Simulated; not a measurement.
**GeTe: density, localisation and related maps**

Input

```
crystal:
  lattice:
    - [2.0944933972, 1.2092563267, 3.6790257848]
    - [-2.0944933972, 1.2092563267, 3.6790257848]
    - [0.0, -2.4185126534, 3.6790257848]
  atoms:
    - { symbol: Ge, position: [0.00777681, 0.00777681, 0.00777681] }
    - { symbol: Te, position: [0.47122319, 0.47122319, 0.47122319] }
kpoints:
  mp_grid: { grid: [9, 9, 9] }
  band_path:
    path:
      - [0.0, 0.0, 0.0]
      - [-0.5, -0.5, -0.5]
      - [-0.5, -0.238691094, -0.761308906]
      - [-0.238691094, 0.238691094, -0.5]
      - [0.0, 0.0, -0.5]
      - [0.0, 0.0, 0.0]
      - [0.0, 0.369345547, -0.369345547]
      - [-0.369345547, 0.0, -0.630654453]
      - [-0.5, 0.0, -0.5]
    npoints: 5
scf:
  occupations: { method: fermi_dirac, width: 0.03 }
hamiltonian:
  xc: lda
  pseudopotentials: { kind: paw }
output:
  forces: true
  stress: true
  eigenvalues: true
  efg: { contact_densities: true }
  write_density: true
  write_potential: true
  elf: true
  volumetric_format: npy
```

Launched as:

```sh
dft run input.yaml --threads 1 --pin off --max-ram 2048MiB --backend cpu --events-out ev --progress --plain --runs-dir out
```

Below, planes, directions and counts refer to the conventional cell (a = 4.19 Å, b = 4.19 Å, c = 11.04 Å, α = 90.00°, β = 90.00°, γ = 120.00°).

Space group R3m; a structure from a database of computed crystals, not necessarily the ambient phase; computed pressure about −3 GPa in this cell.

Theory: DFT, LDA, PAW with the program's default frozen-core files, scalar-relativistic.

Core electrons are frozen (PAW), and the valence fields are smoothed inside the atomic spheres.

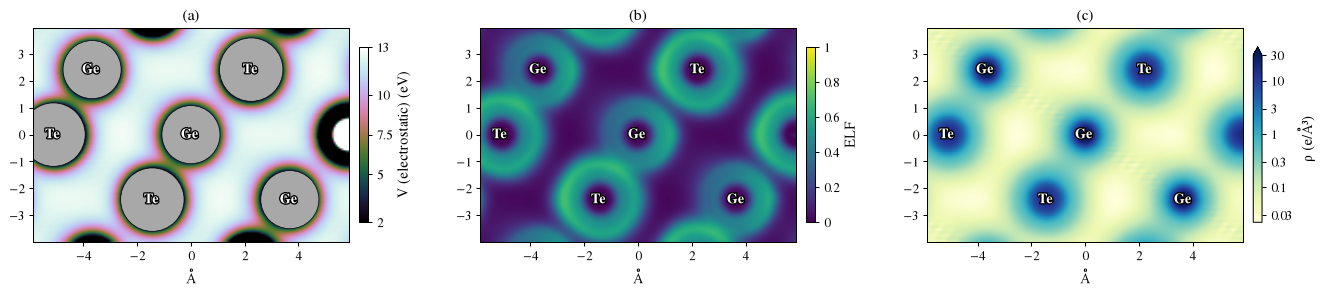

Figure 1. (a) electrostatic potential energy of an electron; (b) electron localisation function; (c) valence pseudo-density on the (110) plane of the conventional cell. Grey discs cover the atomic cores in the potential map.

**Describe what can be read from this map.**

The plane passes through Ge and Te nuclei.
Ge–Te (2.81 Å): the density is about 0.35 e/Å³ at the midpoint; the ELF peaks at about 0.65 in the valence shell of Te, 1.3 Å from its nucleus, and is about 0.65 at the midpoint.
Between the atoms the lowest density in this plane is 0.02 e/Å³.
Outside the cores the potential energy rises away from the atoms and is highest about 2.5 Å from the nearest atoms; its zero is arbitrary.

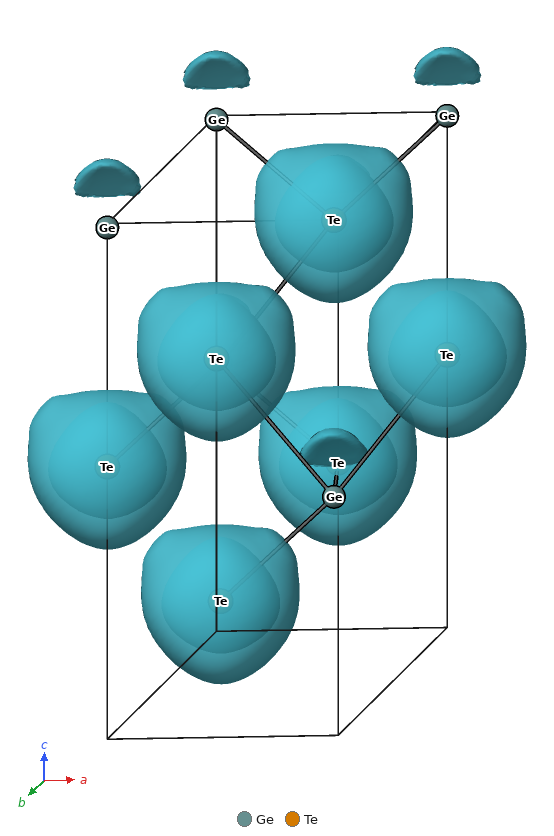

Figure 2. Isosurface of the ELF at 0.55 (cyan), seen at an oblique angle. Core shells and regions of very low density are left out. Sticks mark near contacts.

**Identify the bonds, lone pairs and shells in this picture.**

The ELF exceeds this value in three regions on Te in which the atom's valence shell and bonds are merged and three lobes on Ge, pointing away from the bonds (lone pairs), counted in one cell of 6 atoms. Regions shared between cells count once.

The run behind this (2 atoms in its input) took 9 s of wall time on one thread of Intel Xeon Platinum 8488C (Sapphire Rapids), with a peak memory of 0.48 GiB. The host was shared, so the time is rough. The program was a development build.
